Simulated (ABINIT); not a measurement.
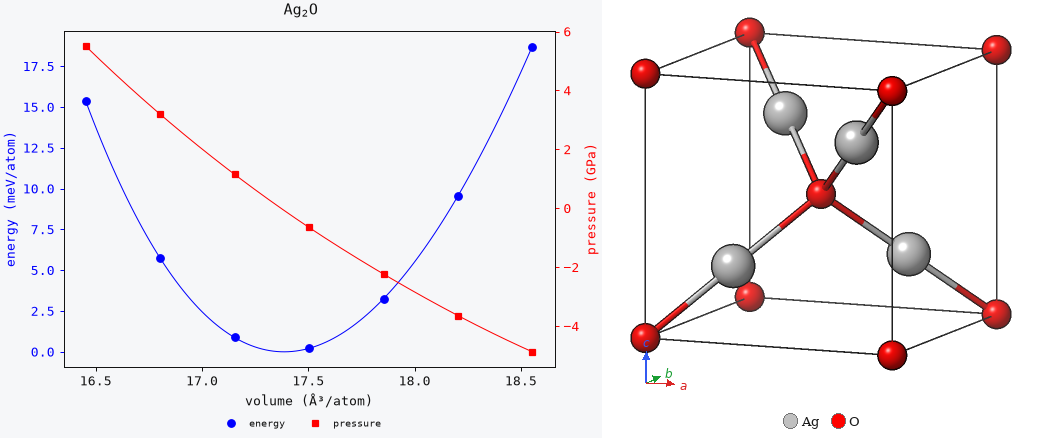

The figure shows the energy and pressure against volume for Ag₂O, space group Pn-3m (No. 224). The conventional cell is drawn beside the plot.

Cell as given: a = 4.718 Å, b = 4.718 Å, c = 4.718 Å, α = 90.00°, β = 90.00°, γ = 90.00°; 6 atoms.

Calculation (ABINIT 10.8.3): plane-wave DFT, no spin polarisation; energies at scaled volumes of the given cell, shape and fractions fixed, counted from the fit's minimum, third-order Birch-Murnaghan fit. Level: PBEsol.

```tsv
setting	value
k mesh	6×6×6
occupations	Fermi–Dirac
smearing width	0.05 eV
potentials	PseudoDojo NC SR PBEsol v0.4.1 standard
wave cutoff	1143 eV
```

Question: How stiff is the solid, and where is its volume at rest?

Answer: A third-order Birch–Murnaghan fit gives V0 = 17.39 Å³/atom, B0 = 87.6 GPa and B′ = 5.2.

Question: Read off the course of the pressure.

Answer: It falls from 5.50 GPa at volume 16.45 Å³/atom to −4.87 GPa at 18.55 Å³/atom, and changes sign near 17.38 Å³/atom.

Note: pressures at fixed basis lie under the slope of the energies.

Timing: the PBEsol equation of state behind this (6 atoms in its input) needed 23 min on 4 MPI ranks of Intel Xeon Platinum 8259CL (Skylake/Cascade Lake). Launch command: `mpirun --bind-to none -np 4 abinit run.abi > log 2>&1`. The host was shared with other jobs, which can slow a run.
